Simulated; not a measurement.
Consider Mo.

Input

```
crystal:
  lattice:
    - [-1.5646534271, 1.5646534271, 1.5646534271]
    - [1.5646534271, -1.5646534271, 1.5646534271]
    - [3.1293068543, 3.1293068543, 0.0]
  atoms:
    - { symbol: Mo, position: [-0.0508416187, 0.0508416187, 0.0] }
    - { symbol: Mo, position: [0.5508416187, 0.4491583813, 0.5] }
basis:
  ecutwfc: 420
kpoints:
  mp_grid: { grid: [24, 24, 14] }
hamiltonian:
  xc: pbesol
scf:
  occupations: { method: gaussian, width: 0.15 }
output:
  forces: true
  stress: true
  eigenvalues: true
  write_density: true
  write_potential: true
  elf: true
  volumetric_format: npy
```

Command:

```sh
dft run input.yaml --threads 2 --pin off --max-ram 5120MiB --backend cpu --events-out ev --progress --plain --runs-dir out
```

Below, planes, directions and counts refer to the conventional cell (a = 3.13 Å, b = 4.43 Å, c = 4.43 Å, α = 90.00°, β = 90.00°, γ = 90.00°).

Space group Cmcm; not relaxed (largest force 1.7 eV/Å); computed pressure about 3 GPa in this cell; computed without spin polarisation.

Level of theory: DFT PBEsol, scalar-relativistic, plane waves, PAW.

**What will maps of the valence pseudo-density and electron localisation function show?**

Mo–Mo (2.71 Å): ρ at the midpoint is about 0.39 e/Å³; the ELF is about 0.30 at the midpoint; no shared electron pair shows on this line.

**Metal or insulator at this level of theory?**

It has no gap at the Fermi level at this level of theory.

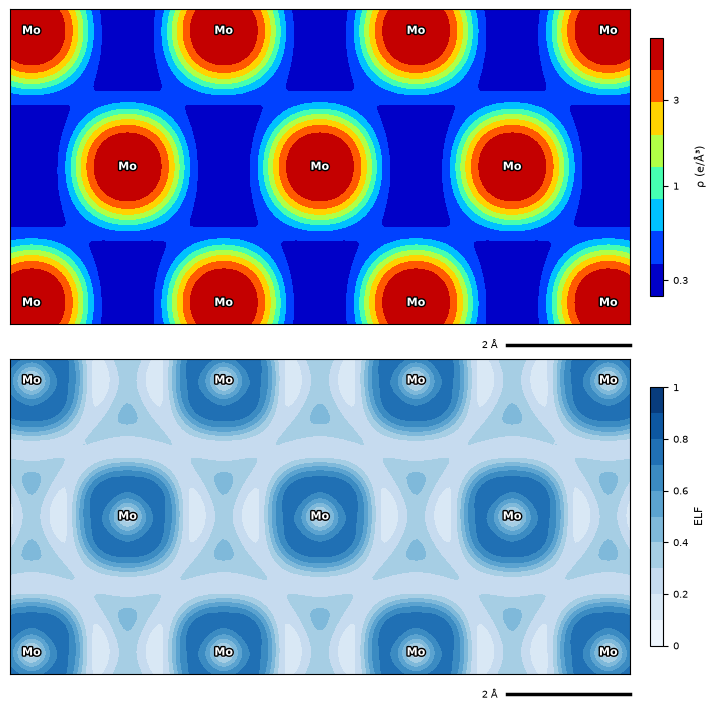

Computed valence pseudo-density and electron localisation function on the (001) plane of the conventional cell, in this order. 

In a PAW calculation such maps are meaningful between the atoms, not at the nuclei.

Time and hardware: the PBEsol single point behind this (2 atoms in its input) needed 22 s on 2 threads of Arm Neoverse V1, with a peak memory of 0.76 GiB. The host was shared with other jobs. The program was a development build.
